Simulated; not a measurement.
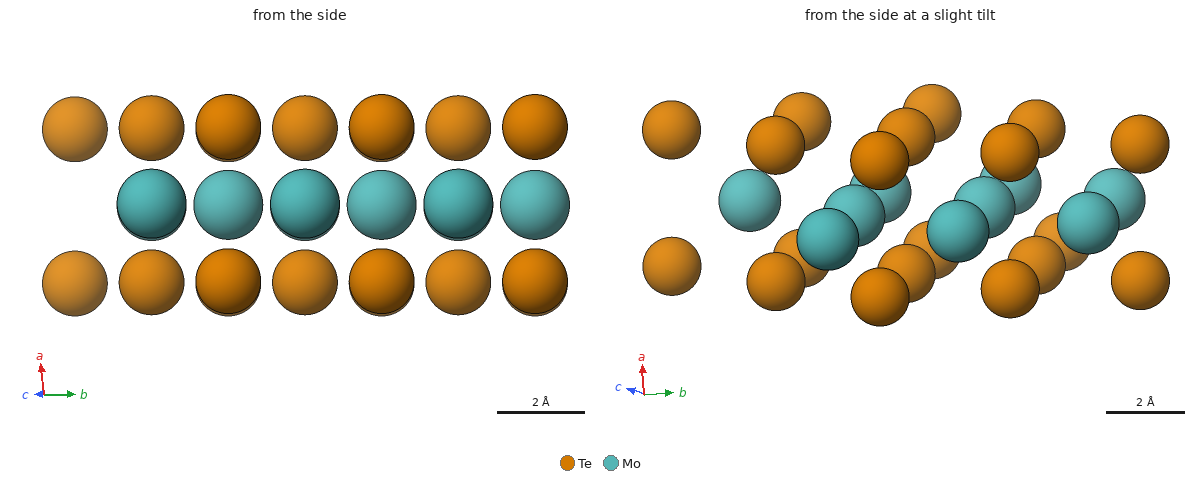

A spheres-only picture of a periodic sheet, seen from the side and from the side at a slight tilt. The surface normal points up in side views; the vacuum is left out. 3×1 cells are drawn in the plane, with atoms at the edges repeated.

The cell holds 6 Te, 3 Mo.

Question: Give the termination of both faces.

Answer: The top face ends in Te, the bottom face in Te. The two faces are alike.

Question: How far apart are the outermost atoms along the normal?

Answer: About 3.6 Å from the lowest to the highest atom.

Question: List the atomic planes from top to bottom.

Answer: Three planes: Te / Mo / Te.

Origin of the cell: a structure listed in the Materials Project. The crystal was then opened or pressed together across a cut. It went into a calculation with the program.

At this level of theory the run's own cell isn't at rest (forces up to 1.6 eV/Å), so its distances can differ from those at equilibrium, the more so the softer the solid.

Time and hardware: the r2SCAN single point behind this (9 atoms in its input) needed 2.1 min (wall time) on 2 threads of Intel Xeon Platinum 8375C (Ice Lake), with a peak memory of 2.5 GiB. The host was shared, so the time is rough. The program was a development build.
